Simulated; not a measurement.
Consider LuSnPd.

Space group P-62m; the calculation finds a residual pressure of about 3 GPa at this fixed cell. The cell comes from a database of computed structures, not from a measurement.

```
Lu Sn Pd
1.0
     7.50697    0.00000    0.00000
    -3.75348    6.50123    0.00000
     0.00000    0.00000    3.82859
Lu Sn Pd
3 3 3
Direct
  0.40176 0.40176 0.50000
  0.59824 0.00000 0.50000
  0.00000 0.59824 0.50000
  0.73539 0.73539 0.00000
  0.26461 0.00000 0.00000
  0.00000 0.26461 0.00000
  0.66667 0.33333 0.00000
  0.33333 0.66667 0.00000
  0.00000 0.00000 0.50000
```

Method: DFT PBE, scalar-relativistic, plane waves, PAW.

Question: Which states lie at the band edges, or at the Fermi level if it is a metal?

Answer: The calculation finds no gap at the Fermi level. The states at the Fermi level: Lu 5d (40 %), Sn 5p (30 %) and Pd 4d (15 %) by Löwdin projection on a minimal orbital set; in space Pd about 45 %, Sn about 30 % and Lu about 25 %. The two measures disagree here: the projection uses a minimal set of atomic orbitals, while the spatial cells share out diffuse density by volume.

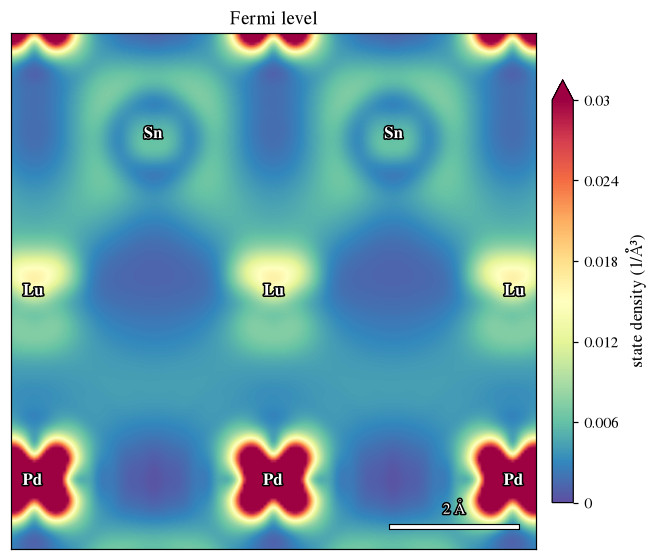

Computed densities of these states (window −0.25 to +0.25 eV about the Fermi level) on the (11̄0) plane of the conventional cell.

Core electrons are frozen (PAW), so the fields are smoothed inside the atomic spheres.

Run time: 3.2 min on 2 threads of Arm Neoverse N1, on a shared host, peak memory 1 GiB.
